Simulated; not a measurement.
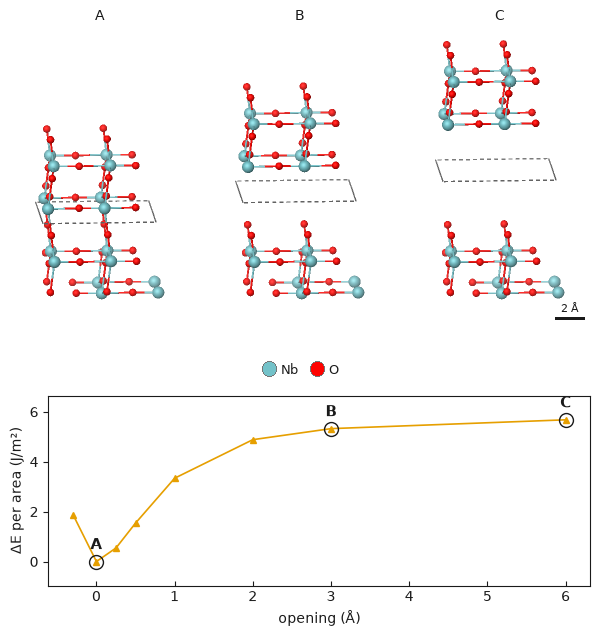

A scan of a crystal of Nb2O5 (C2/m): the crystal is pulled apart rigidly along the normal of the (1 0 0) plane of the conventional cell, at a cut between a plane of O below and one of Nb/O above, 1.89 Å apart. One cut stands in each cell, which starts 12.9 Å high; nothing is relaxed, and the dashed outline marks the cut. The lettered frames are marked on the plot. The picture is a ball-and-stick view of the layers on both sides of the cut, seen from the side, nearly along the cut plane.

Computed with DFT PBEsol, scalar-relativistic, plane waves, PAW. Settings: plane-wave cutoff 420 eV; k-point mesh 7 × 7 × 2; occupations gaussian; smearing width 0.05 eV; no spin polarisation. Energies (free energies at the smearing named) are counted from the relaxed crystal.

Question: What does the scan show?

Answer: At the widest opening, 6.00 Å, the energy has risen by 5.68 J/m², and it is still rising, so the work of separation is somewhat larger. The steepest rise lies between 0.25 Å and 0.50 Å, with a mean traction of about 40 GPa. Pressing the cut together by 0.30 Å costs 1.88 J/m². The band gap on the mesh, 2.23 eV in the reference, closes at 1.00 Å, 2.00 Å, 3.00 Å, 6.00 Å.

Timing: 8 of the runs behind this (PBEsol single point; inputs of 14 atoms) took 16 to 54 s of wall time each (median 34 s), on 2 threads of Arm Neoverse V2. Launch command: `dft run input.yaml --threads 2 --pin off --max-ram 5120MiB --backend cpu --events-out ev --progress --plain --runs-dir out`. The hosts were shared, so the times are rough. The program was a development build.
